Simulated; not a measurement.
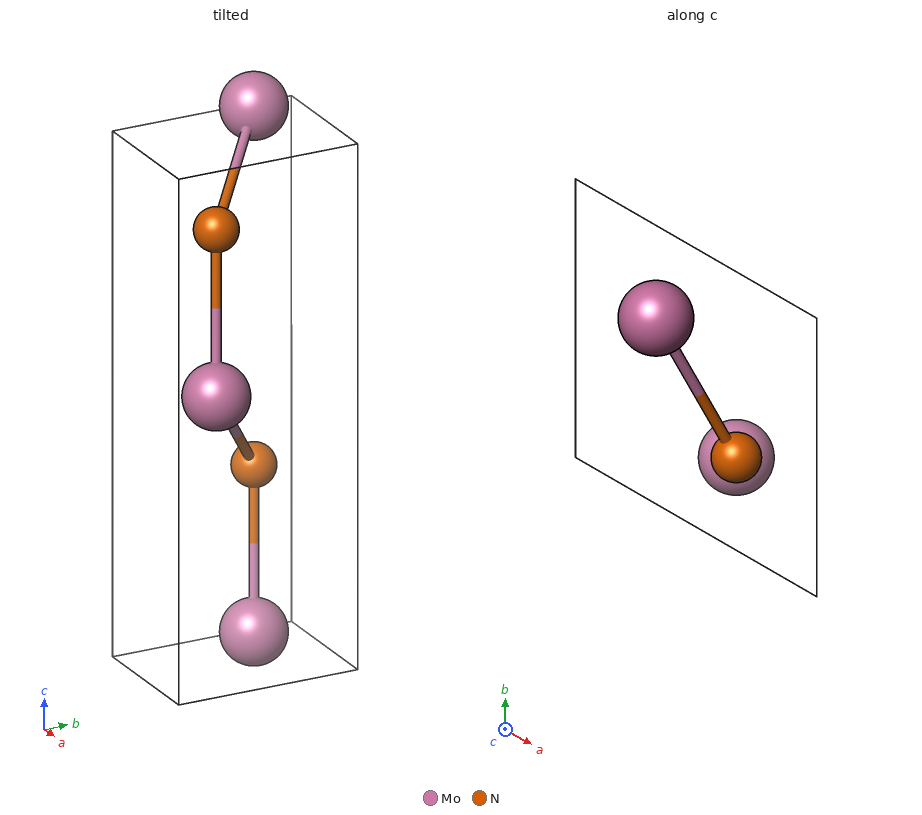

Shown here is a ball-and-stick view of the crystal, taken slightly off an axis and along the c axis. One conventional unit cell is framed, with atoms on its boundary repeated.

Connected in the drawing: Mo–N up to 2.48 Å (cut-off distances).

### Determine the stoichiometry.

MoN. The cell holds 2 Mo, 2 N, counting shared atoms by their share.

### What are the crystal system and the lattice centring?

Primitive hexagonal.

### What space-group symmetry does the structure have?

P6_3mc (No. 186), with Mo on 2b and N on 2b.

Origin of the cell: a structure as deposited in the Crystallography Open Database, with elements exchanged, so it need not be a known form of the compound. What is shown is the relaxed result from DFT PBEsol, scalar-relativistic, plane waves, PAW.

Timing: the PBEsol cell relaxation behind this (4 atoms in its input) took 58 s of wall time on one thread of Intel Xeon 6975P-C (Granite Rapids), with a peak memory of 0.54 GiB. The host was shared with other jobs. The program was a development build.
